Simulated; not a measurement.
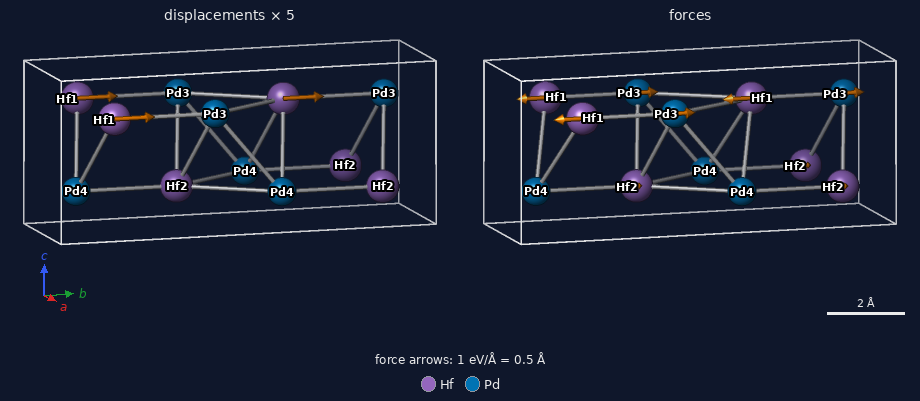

Left: crystalline HfPd (set up in Cmcm) in its unrelaxed database cell, with orange arrows for the displacements applied to it. Right: the displaced structure with the computed forces. The picture is a ball-and-stick view of the conventional cell (2 times the calculation's cell), seen slightly off an axis. Lengths and directions refer to the drawn axes.

The calculation used DFT PBE, scalar-relativistic, plane waves, PAW. (plane-wave cutoff 420 eV; occupations gaussian; smearing width 0.1 eV; no spin polarisation) The k-mesh is chosen for each cell (14×14×10, 12×12×8).

Where do the forces point?

A single atom, Hf1, is moved by 0.23 Å along +b. No relaxation follows. Pressure: 4.1 GPa before, 4.6 GPa after. The principal stresses (compression positive) are 6.1 GPa along b, 5.1 GPa along c, 2.4 GPa along a. The largest force is 1.6 eV/Å, on Hf1, along −b. The forces mostly point back along the displacements (cosine −0.80). Near-neighbour distances before and after: Hf–Pd 2.763 → 2.538 to 2.763 Å, Hf–Pd 2.895 → 2.895 to 3.083 Å, Hf–Pd 2.779 → 2.779 to 2.832 Å. The space group (tolerance 0.01 Å) goes from Cmcm (No. 63) to Amm2 (No. 38).

Cost: of two timed runs behind this (PBE single point; inputs of 4 atoms), the shorter took 38 s of wall time and the longer 51 s, on one thread (processor not recorded). The program was a development build.
